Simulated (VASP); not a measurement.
## What a change does: geometry relaxation on BN

System: BN (R3m, 2 atoms in the cell).
Method of run 1: Kohn-Sham DFT of a periodic cell, PBE with MBD, VASP PAW PBE potentials, recommended, no spin polarisation (VASP 6.6.1).

The structure derives from a Materials Project entry. 

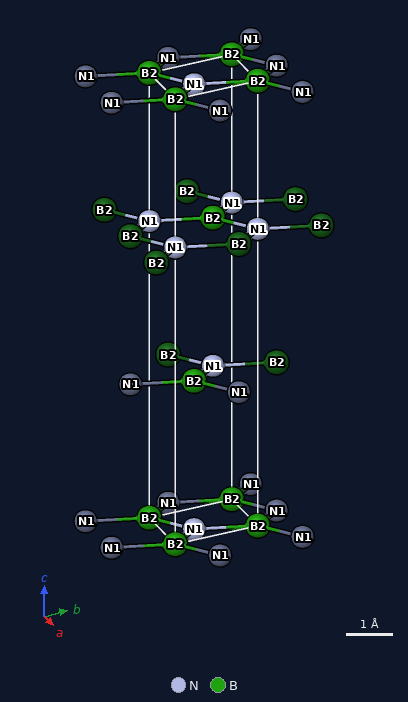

Figure 1. The structure as given in the input (ball-and-stick view of the cell 3 times as large as that of the calculation, set on its symmetry axes, seen slightly off an axis; neighbours outside the cell are drawn fainter; atoms are numbered from 1 in the order of the input).

### INCAR, run 1
```
PREC = Accurate
ENCUT = 600
EDIFF = 1E-6
ISMEAR = -1
SIGMA = 0.05
LREAL = False
LASPH = True
NELM = 80
ALGO = Normal
ISIF = 3
LWAVE = False
LCHARG = False
GGA = PE
IVDW = 202
IBRION = 2
NSW = 40
EDIFFG = -0.01
```

### KPOINTS, run 1
```
Automatic mesh
0
Gamma
  12 12 12
```

### POSCAR, run 1
```
BN
1.0
    1.2511217832      0.7223354983      3.3729344033
   -1.2511217832      0.7223354983      3.3729344033
    0.0000000000     -1.4446709966      3.3729344033
N B
1 1
Direct
    0.6672382000      0.6672382000      0.6672382000
    0.0003288000      0.0003288000      0.0003288000
```

Command:
```bash
cat potpaw_PBE.64/N/POTCAR potpaw_PBE.64/B/POTCAR > POTCAR
mpirun -np 1 vasp_std > vasp.out
```

Hardware: 1 thread of Intel Xeon (Sapphire Rapids), 64 GiB of memory available, shared host.

### OSZICAR and lines of OUTCAR (run 1)
```
N       E                     dE             d eps       ncg     rms          rms(c)
DAV:   1     0.174460647268E+02    0.17446E+02   -0.52028E+03  3072   0.105E+03
DAV:   2    -0.188355866652E+02   -0.36282E+02   -0.35013E+02  4104   0.196E+02
DAV:   3    -0.193802670108E+02   -0.54468E+00   -0.54468E+00  3704   0.294E+01
DAV:   4    -0.193816733358E+02   -0.14063E-02   -0.14063E-02  4912   0.126E+00
DAV:   5    -0.193816736593E+02   -0.32349E-06   -0.32348E-06  3664   0.164E-02    0.797E+00
DAV:   6    -0.177808262619E+02    0.16008E+01   -0.64570E+00  4352   0.185E+01    0.368E+00
DAV:   7    -0.176224386052E+02    0.15839E+00   -0.21708E-01  4224   0.403E+00    0.217E+00
[...]
DAV:   1    -0.175767148433E+02    0.55592E-03   -0.31738E-03  3152   0.555E-01    0.512E-02
DAV:   2    -0.175766552906E+02    0.59553E-04   -0.26327E-04  3816   0.129E-01    0.145E-02
DAV:   3    -0.175766514569E+02    0.38336E-05   -0.11084E-05  4168   0.304E-02    0.561E-03
DAV:   4    -0.175766506255E+02    0.83142E-06   -0.21363E-06  3608   0.124E-02
  15 F= -.17906137E+02 E0= -.17906137E+02  d E =0.413401E-04
       N       E                     dE             d eps       ncg     rms          rms(c)
DAV:   1    -0.175769496545E+02   -0.29820E-03   -0.66938E-04  3168   0.252E-01    0.244E-02
DAV:   2    -0.175769360812E+02    0.13573E-04   -0.59240E-05  3720   0.611E-02    0.696E-03
DAV:   3    -0.175769351291E+02    0.95210E-06   -0.24918E-06  3744   0.145E-02
  16 F= -.17906149E+02 E0= -.17906149E+02  d E =0.293459E-04
[... from OUTCAR:]
  energy without entropy =      -17.57693513  energy(sigma->0) =      -17.57693513
 E-fermi :   3.4120     XC(G=0): -10.1550     alpha+bet :-11.1061
  external pressure =        0.38 kB  Pullay stress =        0.00 kB
  free  energy   TOTEN  =       -17.9061489160 eV
  energy  without entropy=      -17.9061489160  energy(sigma->0) =      -17.90614892
```

For run 2 the input was changed thus:
```diff
+BPARAM = 10.0
+CPARAM = 0.0093
+EDIFF = 1E-7
+IVDW_NL = 2
+LUSE_VDW = True
+NELM = 100
-EDIFF = 1E-6
-NELM = 80
-IVDW = 202
-Automatic mesh
+k-points
```

Predict how the results change.

The total energies belong to different models, so their difference says nothing on which is more stable or more accurate. The volume per atom goes from 8.91 to 9.21 Å³. The SCF takes 27 iterations over all geometry steps against 75. On the same kind of shared host run 2 took about 0.21 times as long.

### OSZICAR and lines of OUTCAR (run 2)
```
N       E                     dE             d eps       ncg     rms          rms(c)
DAV:   1     0.176092517050E+02    0.17609E+02   -0.51984E+03  3072   0.105E+03
DAV:   2    -0.185904978370E+02   -0.36200E+02   -0.34931E+02  4104   0.195E+02
DAV:   3    -0.191338199532E+02   -0.54332E+00   -0.54332E+00  3704   0.293E+01
DAV:   4    -0.191352105675E+02   -0.13906E-02   -0.13906E-02  4904   0.125E+00
DAV:   5    -0.191352108951E+02   -0.32757E-06   -0.32757E-06  3672   0.165E-02    0.792E+00
DAV:   6    -0.175540859542E+02    0.15811E+01   -0.63804E+00  4344   0.184E+01    0.367E+00
DAV:   7    -0.173954614436E+02    0.15862E+00   -0.21605E-01  4216   0.400E+00    0.217E+00
[...]
   2 F= -.17351257E+02 E0= -.17351257E+02  d E =0.443419E-02
       N       E                     dE             d eps       ncg     rms          rms(c)
DAV:   1    -0.173607655081E+02   -0.95088E-02   -0.16181E-01  4008   0.429E+00    0.426E-01
DAV:   2    -0.173577710723E+02    0.29944E-02   -0.12847E-02  3544   0.892E-01    0.156E-01
DAV:   3    -0.173574678827E+02    0.30319E-03   -0.52756E-04  3880   0.215E-01    0.659E-02
DAV:   4    -0.173573657077E+02    0.10217E-03   -0.14475E-04  4488   0.101E-01    0.144E-02
DAV:   5    -0.173573646506E+02    0.10571E-05   -0.91536E-06  3800   0.253E-02    0.848E-03
DAV:   6    -0.173573650016E+02   -0.35104E-06   -0.60098E-07  3816   0.728E-03    0.594E-04
DAV:   7    -0.173573649702E+02    0.31383E-07   -0.39609E-08  1768   0.164E-03
   3 F= -.17357365E+02 E0= -.17357365E+02  d E =-.167404E-02
[... from OUTCAR:]
  free energy    TOTEN  =       -17.35736497 eV
  energy without entropy =      -17.35736497  energy(sigma->0) =      -17.35736497
 E-fermi :   3.1184     XC(G=0): -10.0585     alpha+bet :-10.7379
  free  energy   TOTEN  =       -17.3573649702 eV
  energy  without entropy=      -17.3573649702  energy(sigma->0) =      -17.35736497
```

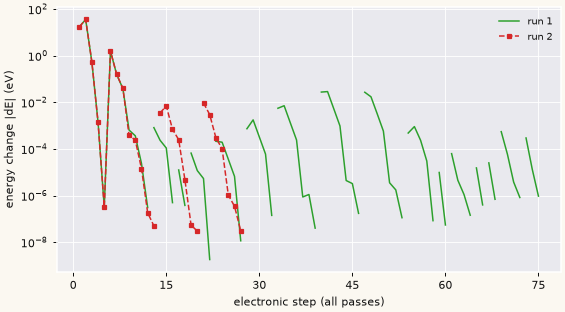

Figure 2. Convergence of the two runs: energy change |dE| against the electronic step. A break in a curve parts two SCF passes. Run 1 takes 75 steps in all, and run 2 takes 27.

### The two runs side by side

| quantity | run 1 | run 2 |
| --- | --- | --- |
| outcome | converged | converged |
| free energy per atom (eV) | −8.9531 | −8.6787 |
| gap on the mesh (eV) | 4.23 | 4.21 |
| pressure (GPa) | 0.04 | 0.01 |
| volume per atom (Å³) | 8.91 | 9.21 |
| largest force (eV/Å) | 0.000 | 0.001 |
| SCF iterations | 75 | 27 |
| irreducible k-points | 189 | 189 |

Time and hardware: of two timed runs behind this (inputs of 2 atoms), the shorter took 2.6 min of wall time and the longer 13 min, on one MPI rank of Intel Xeon Platinum 8488C (Sapphire Rapids). The machines were shared, so the times are rough.
